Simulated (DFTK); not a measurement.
Input file:

```
using DFTK
using PseudoPotentialData
using Unitful, UnitfulAtomic
using LinearAlgebra, Printf
include("save.jl")
disable_threading()

# lattice vectors are the columns
lattice = austrip(1u"Å") * [          4.15         -2.075            0.0;
                      0.0   3.5940054257            0.0;
                      0.0            0.0          6.737]
symbols   = [:Cd, :Cd, :S, :S]
positions = [[0.6666666667, 0.3333333333, 0.5],
             [0.3333333333, 0.6666666667, 0.0],
             [0.6666666667, 0.3333333333, 0.875],
             [0.3333333333, 0.6666666667, 0.375]]
pseudopotentials = PseudoFamily("cp2k.nc.sr.pbe.v0_1.semicore.gth")
elements = Dict(s => ElementPsp(s, pseudopotentials) for s in unique(symbols))
atoms    = [elements[s] for s in symbols]

build_model(lattice, positions; symmetries=true) =
    model_DFT(lattice, atoms, positions;
              functionals=PBE(),
              temperature=austrip(0.05u"eV"),
              smearing=Smearing.FermiDirac(),
              symmetries)
Ecut  = 58.0  # hartree
kgrid = [7, 7, 4]
tol   = 1e-6
to_GPa = ustrip(uconvert(u"GPa", 1u"hartree/bohr^3"))

model = build_model(lattice, positions)
basis = PlaneWaveBasis(model; Ecut, kgrid)
display(basis)
scfres = self_consistent_field(basis;
                               tol,
                               nbandsalg=AdaptiveBands(model; n_bands_converge=23))
display(scfres.energies)
@printf "Fermi level: %.6f eV\n" ustrip(auconvert(u"eV", something(scfres.εF, NaN)))
forces = compute_forces_cart(scfres)
println("Forces (eV/Å)")
for (s, f) in zip(symbols, forces)
    @printf "%-3s %12.6f %12.6f %12.6f\n" s ustrip.(auconvert.(u"eV/Å", f))...
end
stress = compute_stresses_cart(scfres)
println("Stress (GPa)")
display(round.(stress * to_GPa; digits=4))
println("Levels at the first k-point (eV): ", round.(ustrip.(auconvert.(u"eV", scfres.eigenvalues[1][1:scfres.n_bands_converge])); digits=4))
save_scf!(scfres; forces, stress)
```

Command:

```sh
julia --threads=1 run.jl
```

Below, planes, directions and counts refer to the conventional cell (a = 4.15 Å, b = 4.15 Å, c = 6.74 Å, α = 90.00°, β = 90.00°, γ = 120.00°).

Space group P6₃mc; computed pressure about 2 GPa in this cell.

All numbers below come from DFTK, Kohn-Sham DFT of a periodic cell, PBE, cp2k.nc.sr.PBE.v0_1.semicore.gth.

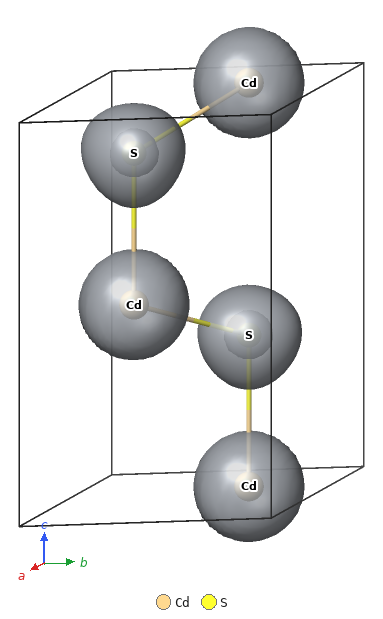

CdS. Isosurface of the valence charge density (pseudo) at 0.8 e/Å³ (grey), seen slightly off an axis. Sticks mark near contacts.

Core electrons are replaced by pseudopotentials, and the valence fields are smoothed inside the atomic spheres.

**Which contacts does the surface bridge?**

At this value the density breaks into separate islands; it holds about 60 % of the electrons treated as valence. It bridges none of the near contacts. It is pinched off along the sampled Cd–S (2.53 Å) contacts. On the grid the lowest density along these lines, outside the cores, is 0.4 e/Å³ (Cd–S, 2.53 Å).

Time and hardware: the PBE single point behind this (4 atoms in its input) took 6.1 min of wall time on one thread of Intel Xeon 6975P-C (Granite Rapids). The host was shared, so the time is rough.
